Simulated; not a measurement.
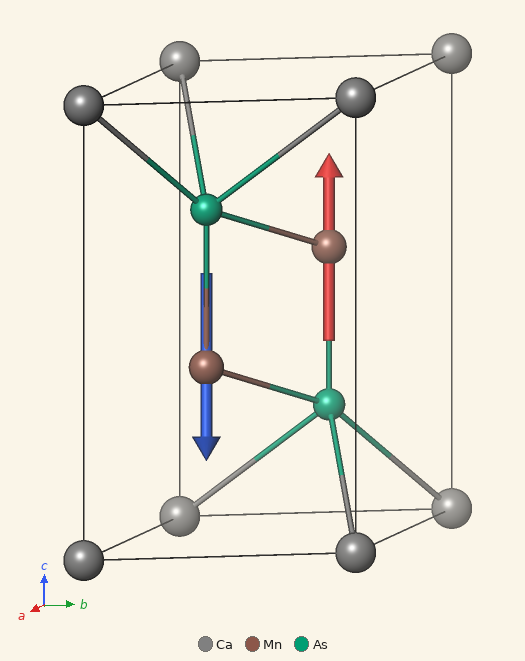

The crystal in a ball-and-stick representation, seen slightly off an axis. The box is the simulation cell; atoms on or close to its faces, edges and corners are drawn wherever they repeat. Arrows are the site magnetic moments above 0.25 μB (those induced on non-metal atoms are left out); longer means larger, and red and blue are up and down (without spin-orbit coupling the axis itself is arbitrary).

This is the state reached for CaMn2As2. Calculation details: unnamed code, DFT PBE, scalar-relativistic, plane waves, PAW; E_cut = 420 eV, the zone sampled with 8×8×4 points, Gaussian smearing of 0.05 eV, collinear spins.

What is the magnetic arrangement?

Answer. Antiferromagnetic (within this cell). Site moments: 1 Mn +3.7 μB and 1 Mn −3.7 μB. The net spin moment of the whole cell is 0.0 μB.

The model was built from a structure listed in the Materials Project. It was relaxed at fixed volume with the program, DFT PBE, scalar-relativistic, plane waves, PAW.

At this level of theory the run's own cell isn't at rest (stretched, at -4 GPa), so its distances can differ from those at equilibrium, the more so the softer the solid, and its magnetic state may change on relaxation.

Time and hardware: the PBE fixed-volume relaxation behind this (5 atoms in its input) took 53 s on 4 threads of Arm Neoverse V1, with a peak memory of 0.65 GiB. Launch command: `dft run input.yaml --threads 4 --pin off --max-ram 7168MiB --backend cpu --events-out ev --progress --plain --runs-dir out`. The host was shared, and the program was a development build.
